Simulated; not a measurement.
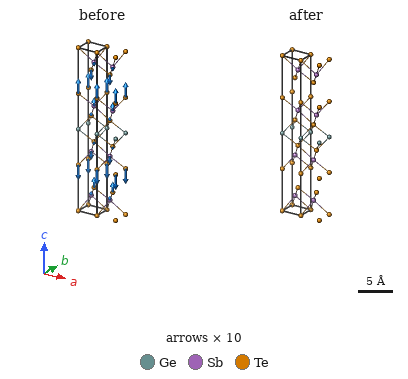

The structure of solid GeSb$_{4}$Te$_{7}$ (built on the database structure type) before (left) and after (right) a relaxation, at one scale. The blue arrows give the displacements (the part carried along by the change of the cell is left out), magnified 10 times.

The picture is a ball-and-stick view of the cell of the calculation, repeated 2 × 1 × 1 with one cell outlined, seen slightly off an axis.

Theory: DFT, PBE-D3(BJ), plane waves, PAW. Settings: plane-wave cutoff 420 eV; k-point mesh 6 × 6 × 2; occupations fermi dirac; smearing width 0.02 eV; no spin polarisation; cell and atoms relaxed; force threshold 0.005 eV/Å.

**What changed between the two?**

The largest moves relative to the cell, 0.24 Å, are those of Te atoms. Largest moves by element: Te 0.24 Å, Sb 0.13 Å. Ge stays in place. Cell: a = b 4.289 → 4.255 Å (−0.8 %), c 24.638 → 23.442 Å (−4.9 %). Volume −6.4 %. Among the contacts that change: Sb–Te 3.182 → 3.147 Å, Ge–Te 2.998 → 2.967 Å, Sb–Te 3.190 → 3.162 Å, Sb–Te 3.006 → 3.000 Å. The space group stays P-3m1 (No. 164). Over 5 accepted moves (6 points after the start) the energy falls by 0.164 eV per cell of the calculation. The largest force component goes from 0.12 to 0.0014 eV/Å. Pressure: −1.37 GPa at the start and 0.00 GPa at the end. The SCF was repeated once at an unchanged geometry on a basis and grid sized afresh for the cell, which shifted the energy by 4.1 meV per cell of the calculation at most.

Timing: the PBE-D3(BJ) relaxation behind this (12 atoms in its input) needed 48 s of wall time on 4 threads of Arm Neoverse V2, with a peak memory of 1.5 GiB. Command: `dft run input.yaml --threads 4 --pin off --max-ram 7372MiB --backend cpu --events-out ev --progress --plain --runs-dir out`. The host was shared, and the program was a development build.
